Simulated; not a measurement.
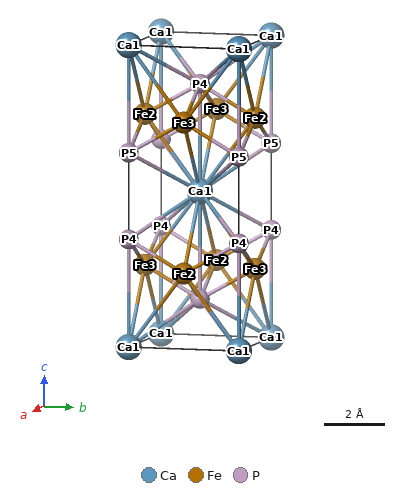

**Figure 1.** The structure of run 1 (ball-and-stick view of the cell 2 times as large as that of the calculation, set on its symmetry axes, seen slightly off an axis; atoms are numbered from 1 in the order of the input).

# CaFe2P2: a failed or faulty run and its cure

System: CaFe2P2 (I4/mmm, 5 atoms in the cell).
Method of run 1: DFT PBE, scalar-relativistic, plane waves, PAW.

The structure derives from an entry of the Crystallography Open Database. Text and figures count atoms from 1; the logs count them from 0 in places.

Input, run 1:
```yaml
crystal:
  lattice:
    - [-1.9370657623, 1.9370657623, 5.1300770689]
    - [1.9370657623, -1.9370657623, 5.1300770689]
    - [1.9370657623, 1.9370657623, -5.1300770689]
  atoms:
    - { symbol: Ca, position: [0.0, 0.0, 0.0] }
    - { symbol: Fe, position: [0.75, 0.25, 0.5] }
    - { symbol: Fe, position: [0.25, 0.75, 0.5] }
    - { symbol: P, position: [0.3564755677, 0.3564755677, 0.0] }
    - { symbol: P, position: [0.6435244323, 0.6435244323, 0.0] }
basis:
  ecutwfc: 420
kpoints:
  mp_grid: { grid: [14, 14, 14] }
hamiltonian:
  xcs: pbe
scf:
  occupations: { method: gaussian, width: 0.1 }
  max_iter: 50
output:
  forces: true
  eigenvalues: true
  stress: true
relax:
  adjacent_minimum: "off"
  f_tol: 0.01
  max_steps: 30
  cell: { stress_tol: 0.1, fix: [volume] }
```

Launched with:
```bash
dft run input.yaml --threads 2 --pin off --max-ram 5120MiB --backend cpu --events-out ev --progress --plain --runs-dir out
```

Hardware: 2 threads of Arm Neoverse V1, 24 GiB of memory available, shared host.

Output (run 1):
```
Error: YAML parse error: error: line 17 column 3: unknown field `xcs`, expected one of xc, dispersion, noncollinear_xc, pseudopotentials, hubbard, deformation_potential_offset, integrals
  --> <input>:17:3
   |
15 |   mp_grid: { grid: [14, 14, 14] }
16 | hamiltonian:
17 |   xcs: pbe
   |   ^ unknown field `xcs`, expected one of xc, dispersion, noncollinear_xc, pseudopotentials, hubbard, deformation_potential_offset, integrals
18 | scf:
19 |   occupations: { method: gaussian, width: 0.1 }
   |
```

**Diagnose this run and give a change of the input that cures it.**

The input was spoiled on purpose: a misspelt key (`hamiltonian.xc`). The program refused the input: “YAML parse error: error: line 17 column 3: unknown field `xcs`, expected one of xc, dispersion, noncollinear_xc, pseudopotentials, hubbard, deformation_potential_offset, integrals --> <input>:17:3 | 15 | mp_grid: { grid: [14, 14, 14] } 16 | hamiltonian: 17 | xcs: pbe | ^ unknown field `xcs`, expected one of xc, …”

A run of the same system that converges differs from this input as follows (lines with − go, lines with + come):
```diff
-  xcs: pbe
+  xc: pbe
-  max_iter: 50
```

Output, shortened to warnings, some set-up lines, iterations and results (run 2):
```
Basis set: ecut = 420 eV, 1517 PW (Γ), FFT grids on a1+a3, a2+a3, a3, exchange–correlation on 54×54×80 points (8 copies of the dense FFT grid, shifted against one another)
Symmetry: 16 space group operations
k-points: 244 of 2744
Initial density: superposition of atomic densities (neutral atoms: chi_scale 0, normalization atom), corrected by the library's trained network
[...]
SCF iter   1: F=—  HF=-12293.455390 eV  |F-HF|=—  |Δ(HF+E_count)|=         —  Δρ=5.78e-3  dr2=2.75e-2  ethr=1.77e-3  ⟨swp⟩=7.9  Hψ=37272  notcnv=0
SCF iter   2: F=—  HF=-12293.453994 eV  |F-HF|=—  |Δ(HF+E_count)|=   1.40e-3  Δρ=1.28e-3  dr2=1.34e-3  ethr=5.28e-5  ⟨swp⟩=1.9  Hψ=10404  notcnv=0  defer=4
SCF iter   3: F=—  HF=-12293.453873 eV  |F-HF|=—  |Δ(HF+E_count)|=   1.21e-4  Δρ=7.35e-4  dr2=5.31e-4  ethr=2.58e-6  ⟨swp⟩=2.4  Hψ=10185  notcnv=0  defer=4
SCF iter   4: F=—  HF=-12293.453838 eV  |F-HF|=—  |Δ(HF+E_count)|=   3.52e-5  Δρ=1.11e-4  dr2=5.60e-6  ethr=1.02e-6  ⟨swp⟩=2.0  Hψ=10123  notcnv=0  defer=4
SCF iter   5: F=—  HF=-12293.453837 eV  |F-HF|=—  |Δ(HF+E_count)|=   6.83e-7  Δρ=3.32e-5  dr2=9.67e-7  ethr=1.08e-8  ⟨swp⟩=2.2  Hψ=11062  notcnv=0  defer=4
[... 31 lines ...]
SCF iter   4: F=—  HF=-12293.468885 eV  |F-HF|=—  |Δ(HF+E_count)|=   4.03e-7  Δρ=2.45e-6  dr2=2.96e-9  ethr=1.26e-10  ⟨swp⟩=2.0  Hψ=9450  notcnv=0
SCF iter   5: F=—  HF=-12293.468885 eV  |F-HF|=—  |Δ(HF+E_count)|=   2.26e-9  Δρ=7.34e-7  dr2=3.68e-10  ethr=5.70e-12  ⟨swp⟩=2.0  Hψ=9733  notcnv=0
SCF iter   6: F=-12293.468885 eV  HF=-12293.468885 eV  |F-HF|=2.00e-11  |Δ(HF+E_count)|=  3.62e-10  Δρ=2.36e-7  dr2=5.24e-11  ethr=1.00e-12  ⟨swp⟩=6.5  Hψ=31398  notcnv=0
SCF 5 converged in 6 iterations: F = -12293.468885 eV  dr2 = 5.24e-11
relax step   5: F+E_penalty+E_count = -12293.46888498 eV  Δ(F+E_penalty+E_count) = -5.940e-5 eV  max|allowed force component| = 2.618e-4 eV/Å  Δτ_max = 0.0000 Å  P = -3.275 …
basis re-selected at this cell: Δ(F+E_penalty+E_count) = -5.940e-5 eV, ΔP = +0.007 GPa vs the last step (what re-selecting the basis moved, of the pressure what is left beyond the Pulay correction that the steps carried, after the strain that the cell walked since its last selection, with what the …
SCF converged after 6 iterations
Free energy (F): -12293.468885 eV
Harris-Foulkes:  -12293.468885 eV  (|F-HF|=2.00e-11)
Internal energy: -12293.457434 eV  (E = F + TS)
E sigma→0 (E₀):  -12293.463160 eV
Entropy (-TS):   -0.011451 eV (-2.290 meV/atom)
Fermi energy:    12.488864 eV
--- Per-component energies (eV) ---
  E_band       = -654.039846
  E_kinetic    = 1138.959562
  E_local      = -7264.399094  (includes V_loc(G=0)·N_el)
  E_nonlocal   = 559.096171
  E_hartree    = 3095.327570
  E_xc         = -502.149382
  E_vxc        = -604.686738  (∫ρ·V_xc dr)
  E_paw        = -4726.908646  (= ΣΔE_a)
  E_vpaw       = -673.667212  (= ΣTr[D̂ρ^β])
  E_aug_tail   = 0.001659  (compensation charges beyond the density's cutoff)
  E_ewald      = -4593.385273
  E_smearing   = -0.011451  (= −TS)
  E_closure    = -0.000000  (closes the sum)
  Σ components = -12293.468885   (vs F -12293.468885, Δ=0.00e0)
--- Forces (eV/Å), atoms counted from 1 ---
  atom   1  Ca    -0.00000000    -0.00000000     0.00000000
  atom   2  Fe     0.00000000     0.00000000     0.00000000
  atom   3  Fe     0.00000000     0.00000000    -0.00000000
  atom   4  P      0.00000000    -0.00000000    -0.00026183
  atom   5  P     -0.00000000    -0.00000000     0.00026183
  max |Σ_I F_I| component: 2.43e-17 eV/Å
--- Stress (GPa, compression-positive) ---
       -3.284458       0.000000       0.000000
        0.000000      -3.284458      -0.000000
        0.000000      -0.000000      -3.254631
  P = ⅓ Tr σ = -3.2745 GPa (-32.745 kbar)
--- Relaxed structure (4 steps of the walk, 4 accepted, 1 SCFs on fresh bases) ---
  F+E_penalty+E_count = -12293.46888498 eV   max|allowed force component| = 2.618e-4 eV/Å   (the final SCF, on the basis selected at the relaxed cell)
  cell:  # Å, volume = 76.9968 Å³
    - [-1.9194195010532573, 1.9194195010532573, 5.224837813470743]
    - [1.9194195010532573, -1.9194195010532573, 5.224837813470743]
    - [1.9194195010532573, 1.9194195010532573, -5.224837813470743]
  atoms:
[...]
```

The two runs side by side:

| quantity | run 1 | run 2 |
| --- | --- | --- |
| outcome | refused | converged |
| free energy per atom (eV) | – | −2458.6938 |
| gap on the mesh (eV) | – | 0.00 |
| pressure (GPa) | – | −3.27 |
| volume per atom (Å³) | – | 15.40 |
| largest force (eV/Å) | – | 0.000 |
| SCF iterations | – | 31 |
| irreducible k-points | – | 244 |

Notes on run 2: The run has no spin polarisation, so a magnetic state may lie lower.
